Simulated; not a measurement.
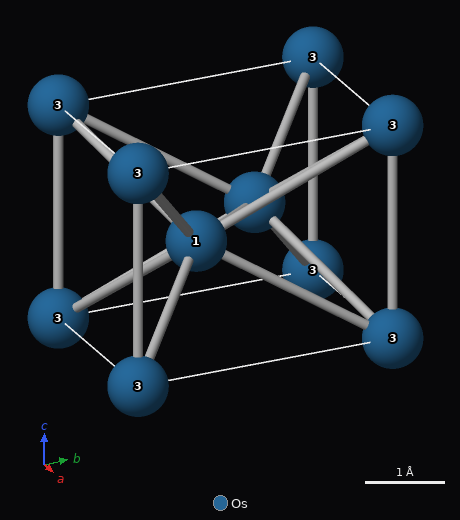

The starting point is a symmetric starting cell of Os (made from another compound by putting Os in place of Hf). The picture is a ball-and-stick view of the cell of the calculation, seen slightly off an axis.

Theory: DFT PBE, scalar-relativistic, plane waves, PAW. (plane-wave cutoff 420 eV; k-point mesh 12 × 12 × 16; occupations gaussian; smearing width 0.1 eV; no spin polarisation)

Now this is done to it. The cell is strained by −3.3 % along c and +2.7 % across it (volume +2.0 %), the atoms keeping their fractional coordinates. No relaxation follows. The starting cell wasn't computed here and needn't be at equilibrium, so the pressure needn't be due to the change alone.

Question: What does the calculation give for the changed structure?

Answer: Some distances before and after: Os–Os 2.758 → 2.667 Å, Os–Os 2.560 → 2.630 Å, Os–Os 2.908 → 2.949 Å. The space group stays P6/mmm (No. 191). The pressure is −25.2 GPa (not all of it need come from the change, since the unchanged cell can be under pressure at this level too). The principal stresses (compression positive) are −2.5 GPa along c and −36.6 GPa across it. All forces vanish by symmetry.

The changed structure in the same view:

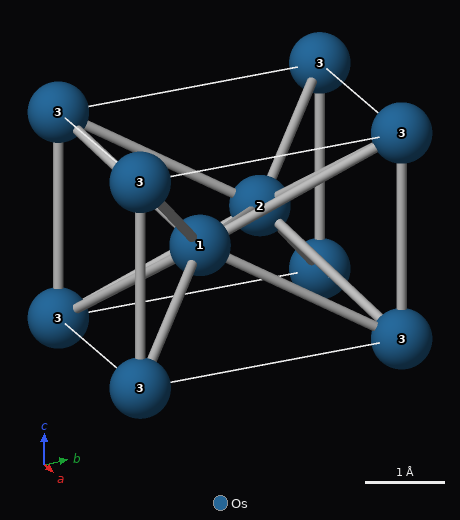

The PBE single point behind this (3 atoms in its input) took 23 s of wall time on one thread (processor not recorded). Command: `dft run input.yaml --threads 1 --pin off --max-ram 1331MiB --backend cpu --events-out ev --progress --plain --runs-dir out`. The program was a development build.
